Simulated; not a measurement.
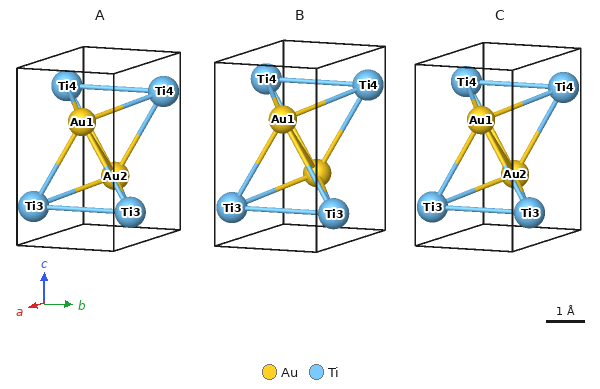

3 geometries from one relaxation of a crystal of TiAu (set up in Pmma), in shuffled order. The picture is a ball-and-stick view of the cell of the calculation, seen slightly off an axis.

The run lets cell and atoms move.

These are results of Kohn-Sham DFT of a periodic cell, LDA, built-in PAW, not measurements. (plane-wave cutoff 420 eV; k-point mesh 6 × 9 × 6; occupations fermi-dirac; smearing width 0.05 eV; no spin polarisation; cell and atoms relaxed; force threshold 0.01 eV/Å; at most 40 steps)

> Put them in the order of the run, from the start to the converged end.

B, A, C. They are steps 0, 1, 6, at +44.3 meV per atom, +26.3 meV per atom relative to the last. Over 5 accepted moves (6 points after the start) the energy falls by 44.3 meV per atom. Largest force component: 0.33 eV/Å at the start, 0.0036 eV/Å at the end. Pressure: −10.29 GPa at the start and −0.01 GPa at the end. At 1 point the geometry stayed and the basis and grid were re-selected for the new cell (energy shift of 0.3 meV per atom at most each time). The largest moves relative to the cell, 0.024 Å, are those of Ti3 and Ti4. Ti3 goes along +c. By element the largest moves are Ti 0.024 Å, Au 0.016 Å. The drawn cell changes as follows: a 4.615 → 4.574 Å (−0.9 %), b 2.955 → 2.821 Å (−4.5 %), c 4.948 → 4.887 Å (−1.2 %); the volume changes by −6.5 %. Among the contacts that change: Au1–Au1 2.955 → 2.821 Å, Ti3–Ti3 2.955 → 2.821 Å, Au1–Ti3 2.865 → 2.798 Å, Au1–Ti4 2.832 → 2.768 Å. The space group stays Pmma (No. 51). The run took 28 s on 2 threads of Intel(R) Xeon(R) Platinum 8259CL CPU @ 2.50GHz (Skylake/Cascade Lake) (shared host), peak memory 0.51 GiB.
